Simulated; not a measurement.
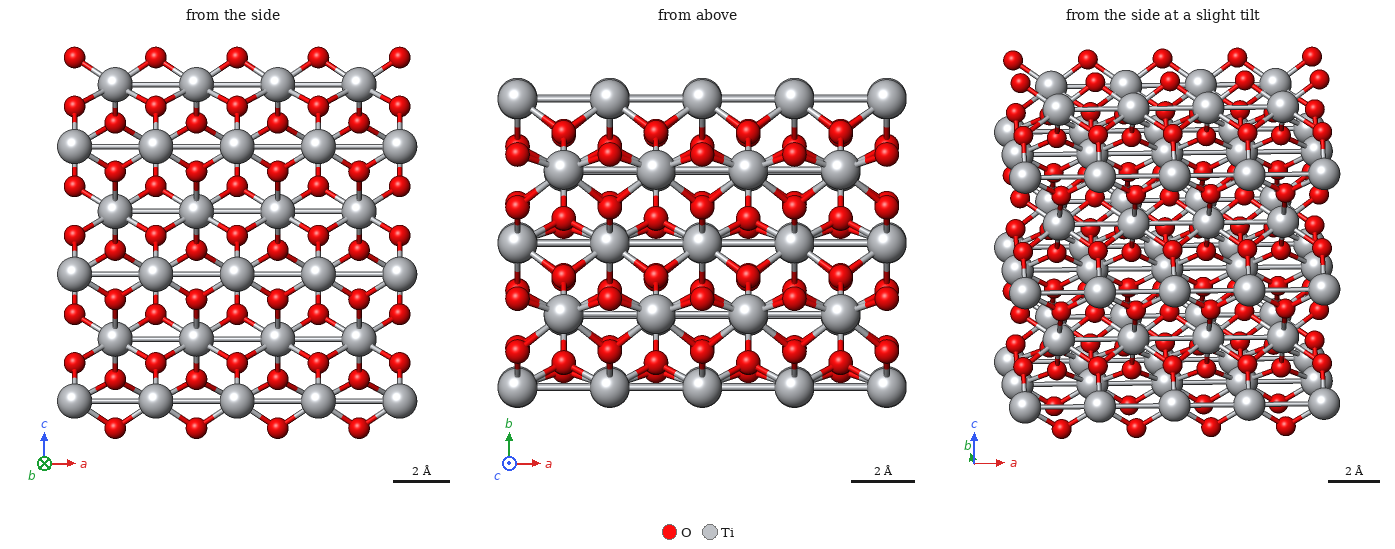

A ball-and-stick picture of a periodic slab, seen from the side, from above and from the side at a slight tilt. The surface normal points up in side views; the vacuum is left out. 4×2 cells are drawn in the plane, with atoms at the edges repeated.

The cell holds 6 Ti, 12 O. The slab was cut from bulk TiO2 (P4_2/mnm).

> Give the termination of both faces.

The top face ends in O, the bottom face in O. The two faces are alike.

> What height do the atoms span?

About 13 Å from the lowest to the highest atom.

> Which crystal face is exposed?

(1 0 0).

Computational set-up: DFT PBEsol, scalar-relativistic, plane waves, PAW, 420 eV cutoff, a 9×6×1 mesh of k-points, Gaussian smearing of 0.05 eV, no spin polarisation.

> How do the band edges align with the vacuum level on the upper side?

The valence edge lies 7.58 eV below it (ionisation potential) and the conduction edge 5.38 eV (electron affinity). These are Kohn-Sham band edges, only estimates of the true removal and addition energies, and on cut faces they can belong to dangling-bond states in place of the bulk bands.

The initial geometry was a structure as deposited in the Crystallography Open Database, from which, or from its relaxed cell, a slab was cut. The atoms were relaxed in a fixed cell with DFT PBEsol, scalar-relativistic, plane waves, PAW.

The PBEsol relaxation behind this (18 atoms in its input) took 7.1 min (wall time) on 2 threads of Arm Neoverse V2, with a peak memory of 0.95 GiB. Launch command: `dft run input.yaml --threads 2 --pin off --max-ram 5120MiB --backend cpu --events-out ev --progress --plain --runs-dir out`. The host was shared with other jobs. The program was a development build.
